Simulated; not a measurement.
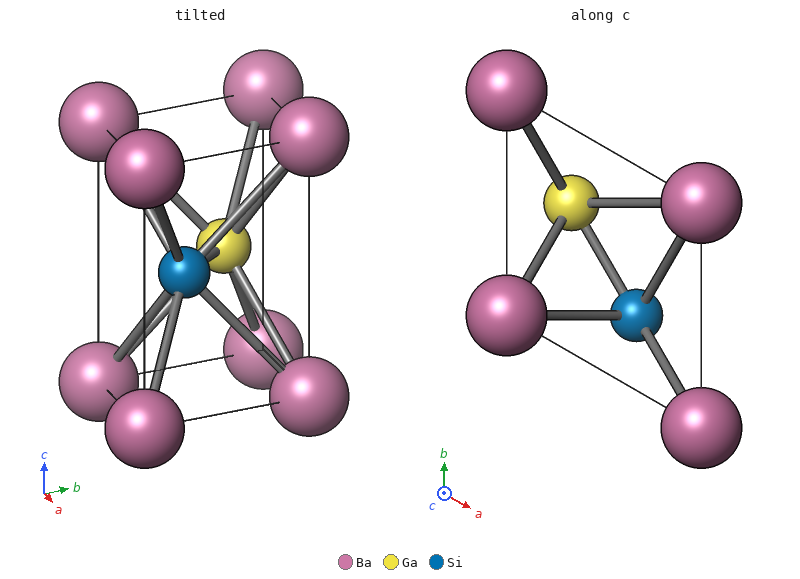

Structure drawing (ball-and-stick), viewed slightly off an axis and along the c axis. The wireframe shows the conventional unit cell. Cell: a = 4.27 Å, b = 4.27 Å, c = 5.14 Å, α = 90.00°, β = 90.00°, γ = 120.00°.

Its origin is a structure listed in the Materials Project. Earlier steps of the study may have refined or changed the cell and positions. It was run through an electronic-structure code as a DFT input.

**Describe the crystal.**

Chemical formula BaGaSi. It takes space group P-6m2 (No. 187) on a primitive hexagonal lattice. Content of the cell: 1 Ba, 1 Ga, 1 Si (Z = 1). About every Ba there are six Ga and six Si (about 3.6 Å to Ga, 3.6 Å to Si). Each Ga atom is coordinated by six Ba and three Si (about 3.6 Å to Ba, 2.5 Å to Si). Si is coordinated by six Ba and three Ga (about 3.6 Å to Ba, 2.5 Å to Ga). With all bonds counted the structure is a three-dimensional framework. Leaving out the bonds to Ba, what remains is GaSi layers parallel to (001).

Calculation details: DFT r2SCAN, scalar-relativistic, plane waves, PAW; wavefunction cutoff 500 eV, k-point mesh 12×12×8, Gaussian smearing of 0.1 eV, no spin polarisation.

**Is it conducting or gapped at this level?**

No gap: in this calculation bands cross the Fermi level.

**What does a Bader analysis give?**

Ba +1.18 e; Ga -0.37 e; Si -0.81 e.

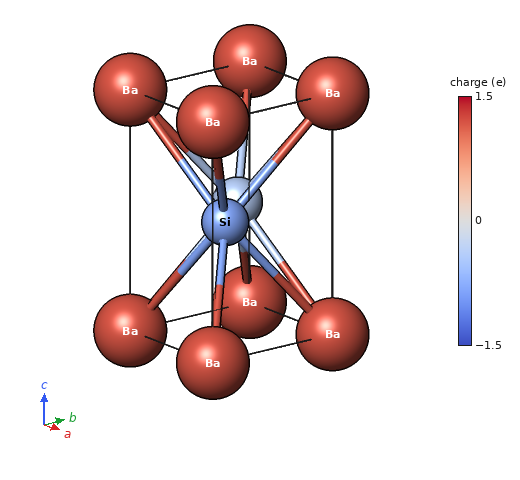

The atoms coloured by those charges. The run's cell of 3 atoms is drawn.

**Are forces and stress small enough to call this relaxed?**

No. All forces vanish to within 0.01 eV/Å. The pressure is -0.7 GPa.

Timing: the r2SCAN single point behind this (3 atoms in its input) needed 1.9 min (wall time) on one thread (processor not recorded). The program was a development build.
